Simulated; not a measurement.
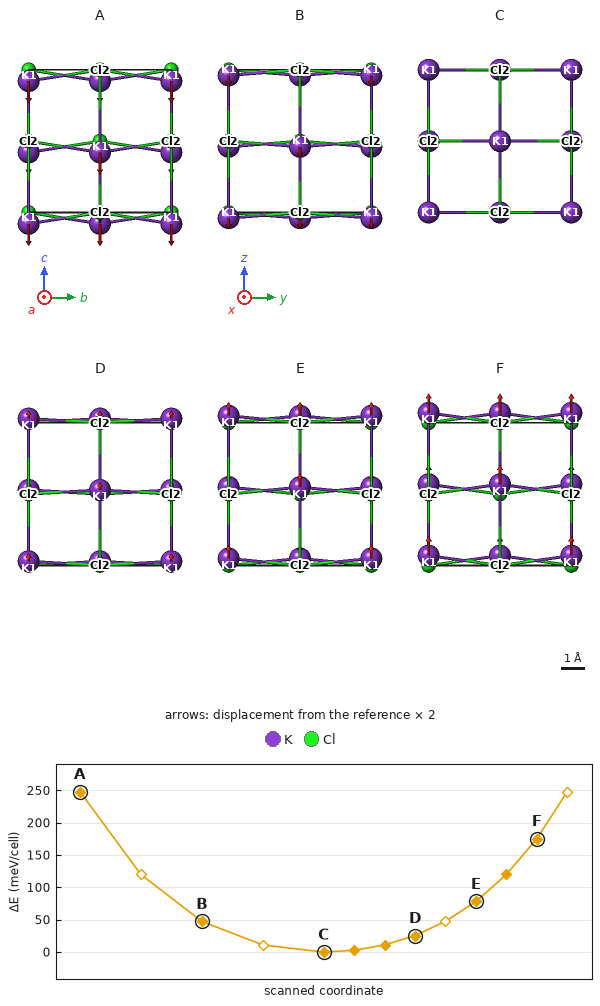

Frames of a one-coordinate scan of a crystal of KCl (Fm-3m). Hollow markers are points alike by symmetry, not computed again. Style: ball-and-stick. Shown: the conventional cell (4 times the calculation's cell), along the a axis. Red arrows: displacements from the reference. Lengths and directions refer to the drawn axes.

The calculation used an electronic-structure code, DFT r2SCAN, scalar-relativistic, plane waves, PAW. Set-up: plane-wave cutoff 500 eV; k-point mesh 6 × 6 × 6; occupations gaussian; smearing width 0.05 eV; no spin polarisation. Energies (free energies at the smearing named) are counted from the cell as listed in its source, which wasn't relaxed.

> Which coordinate changes from frame to frame?

The whole K sublattice is shifted rigidly, along Cartesian [0 0 1], all else fixed. In the frames the displacement is −0.50 Å (A), −0.25 Å (B), 0.00 Å (C), 0.1875 Å (D), 0.3125 Å (E), 0.4375 Å (F). Of the computed points the lowest is at the displacement 0.00 Å, 0.0 meV/cell. At the ends of the scan the energy is 248.3 meV/cell (−0.50 Å) and 248.3 meV/cell (0.50 Å). The curvature at zero is about 1.4 eV/Å² per cell. The well is symmetric. At the highest point the shortest interatomic distance is 2.66 Å, against 3.16 Å in the reference. The distortion takes the space group from Fm-3m to I4mm.

Time and hardware: 9 of the runs behind this (r2SCAN single point; inputs of 2 atoms) took 5 to 15 s of wall time each (median 12 s), on one thread of Arm Neoverse N1 or Arm Neoverse V1. Launch command: `dft run input.yaml --threads 1 --pin off --max-ram 2560MiB --backend cpu --events-out ev --progress --plain --runs-dir out`. The hosts were shared with other jobs. The program was a development build.
